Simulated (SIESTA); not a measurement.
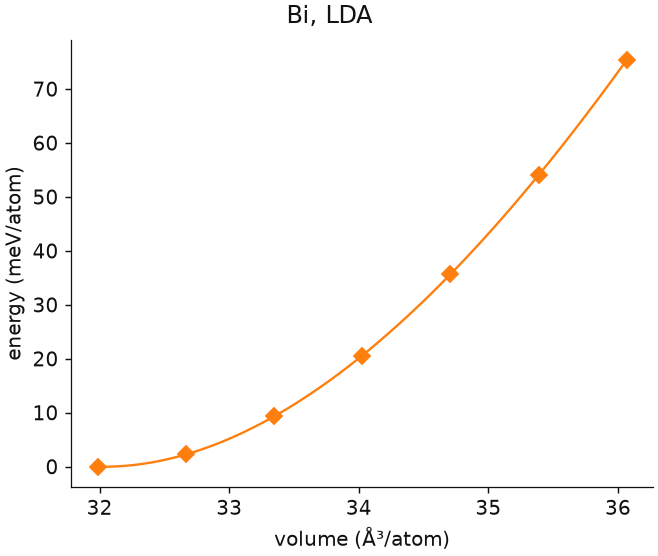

Caption: Energy against volume for Bi, space group C2/m (No. 12).

A third-order Birch–Murnaghan fit gives V0 = 32.02 Å³/atom, B0 = 59.1 GPa and B′ = 4.6. The energy rises from 0.01 meV/atom at volume 31.98 Å³/atom to 75.38 meV/atom at 36.07 Å³/atom.

Method: DFT in numerical atomic orbitals with pseudopotentials, no spin polarisation; energies at scaled volumes of the given cell, shape and fractions fixed, counted from the fit's minimum, third-order Birch-Murnaghan fit (SIESTA 5.4.2). Level: LDA.

k mesh 6×6×9; occupations Fermi–Dirac; smearing width 0.05 eV; potentials PseudoDojo 0.4 standard, converted to PSML, two zetas on semicore shells; program settings basis DZP, mesh cutoff 500 Ry.

Starting cell:
```xyz
2
Lattice="3.4886 -3.1326 0.0000 3.4886 3.1326 0.0000 -1.2602 0.0000 3.1136" Properties=species:S:1:pos:R:3 pbc="T T T"
Bi    4.1738    0.0000    2.6695
Bi    1.5432    0.0000    0.4440
```

Caveats: the fit and the printed pressures may not fully agree, or the minimum may lie near the end of the range; mulliken charges mean little with such far-reaching orbitals; spin-orbit coupling left out, heavy elements; the atomic fractions, and in a volume scan the shape, are frozen while scaling, which makes layered, chain and framework solids too stiff.

Time and hardware: a run of the LDA equation of state behind this (2 atoms in its input) took 3 min of wall time on one thread of Arm Neoverse V1. The host was shared with other jobs, which can slow a run.
